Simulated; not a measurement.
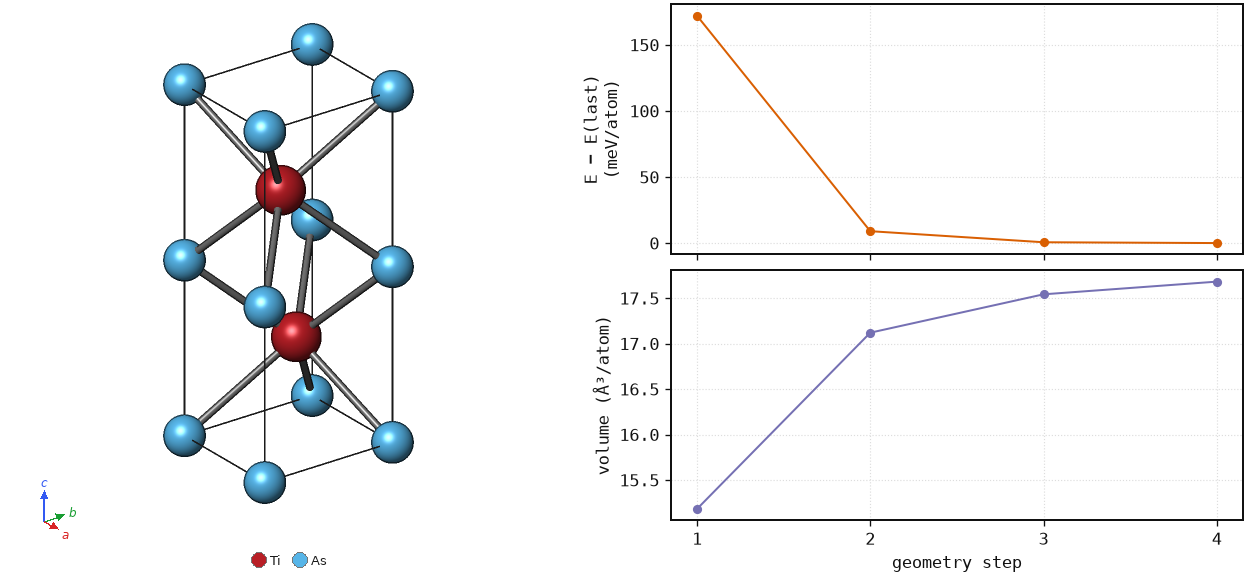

Beside the plot: the structure at the start.

History of a geometry optimisation. The run: TiAs (P6_3/mmc, 4 atoms in the cell), by the program, DFT PBE, scalar-relativistic, plane waves, PAW; cutoff 420 eV, 6×6×4 k-mesh, Gaussian smearing of 0.1 eV. Atoms and cell relax. A closing SCF on a freshly chosen basis isn't drawn.

The optimisation met its thresholds at geometry 4, counting the start as the first. The energy fell by about 170 meV/atom from the first step to the last. All forces vanish by symmetry, so only the cell moves. The volume grows from 15.2 to 17.7 Å³ per atom (+16 %).

The PBE cell relaxation behind this (4 atoms in its input) took 6.9 s of wall time on one thread of Intel Xeon 6975P-C (Granite Rapids), with a peak memory of 0.4 GiB. The host was shared with other jobs. The program was a development build.
